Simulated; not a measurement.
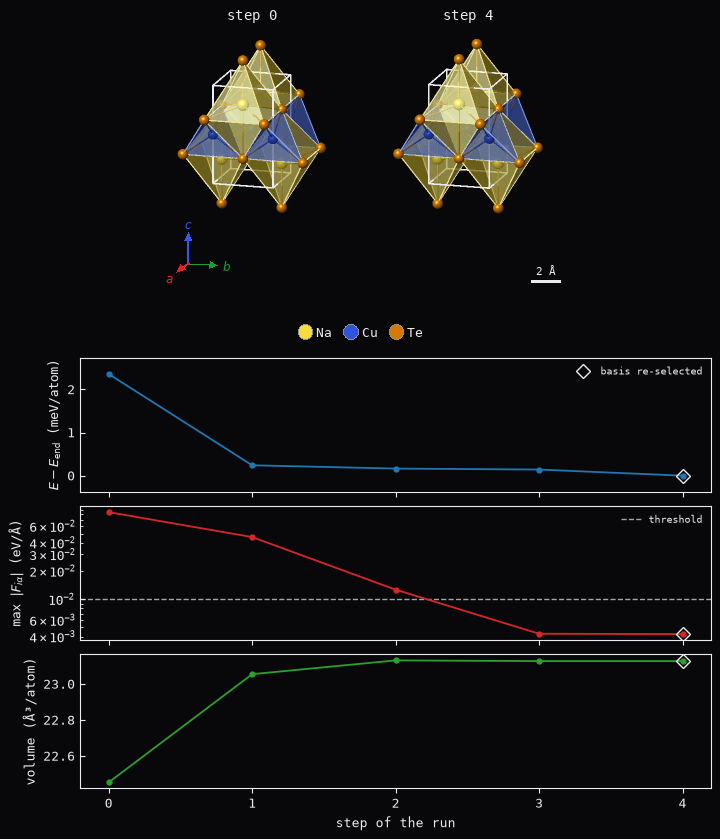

First and last geometry of a relaxation of a crystal of NaCuTe (set up in P4/nmm), with the history of the run. A polyhedral model of the cell of the calculation, seen slightly off an axis.

The calculation used DFT PBE, scalar-relativistic, plane waves, PAW.

Input file:
```yaml
crystal:
  lattice:
    - [4.3631134, 0.0, 0.0]
    - [0.0, 4.3631134, 0.0]
    - [0.0, 0.0, 7.07673454]
  atoms:
    - { symbol: Na, position: [0.5, 0.0, 0.17586255] }
    - { symbol: Na, position: [0.0, 0.5, 0.82413745] }
    - { symbol: Cu, position: [0.0, 0.0, 0.5] }
    - { symbol: Cu, position: [0.5, 0.5, 0.5] }
    - { symbol: Te, position: [0.5, 0.0, 0.72343564] }
    - { symbol: Te, position: [0.0, 0.5, 0.27656439] }
basis:
  ecutwfc: 420
kpoints:
  mp_grid: { grid: [6, 6, 4] }
hamiltonian:
  xc: pbe
scf:
  occupations: { method: gaussian, width: 0.02 }
output:
  forces: true
  stress: true
  eigenvalues: true
relax:
  adjacent_minimum: "off"
  f_tol: 0.01
  max_steps: 80
  cell: { stress_tol: 0.05 }
```

Run as
```bash
dft run input.yaml --threads 1 --pin off --max-ram 2048MiB --backend cpu --events-out ev --progress --plain --runs-dir out
```

Question: Read the history and describe the run.

Answer: It converged. The energy falls by 2.4 meV per atom in 3 accepted moves (4 points after the start). Largest force component: 0.085 eV/Å at the start, 0.0043 eV/Å at the end. Pressure: 1.23 GPa at the start and 0.00 GPa at the end. At 1 point the geometry stayed and the basis and grid were re-selected for the new cell (energy shift of 0.1 meV per atom at most each time). The largest moves relative to the cell, 0.011 Å, are those of Te5 and Te6. Te5 goes along −c. Largest moves by element: Te 0.011 Å, Na 0.001 Å. Cu stays in place. The volume changes by +3.0 %, with a = b 4.363 → 4.407 Å (+1.0 %), c 7.077 → 7.144 Å (+0.9 %). Near-neighbour distances that change, for instance: Na1–Te5 3.202 → 3.244 Å, Na1–Te6 3.166 → 3.201 Å, Na1–Te5 (another image) 3.875 → 3.900 Å, Cu3–Te5 2.694 → 2.715 Å. The space group stays P4/nmm (No. 129). Cost: 42 s on 1 thread of Intel(R) Xeon(R) 6975P-C (Granite Rapids) (shared host), peak memory 0.56 GiB.
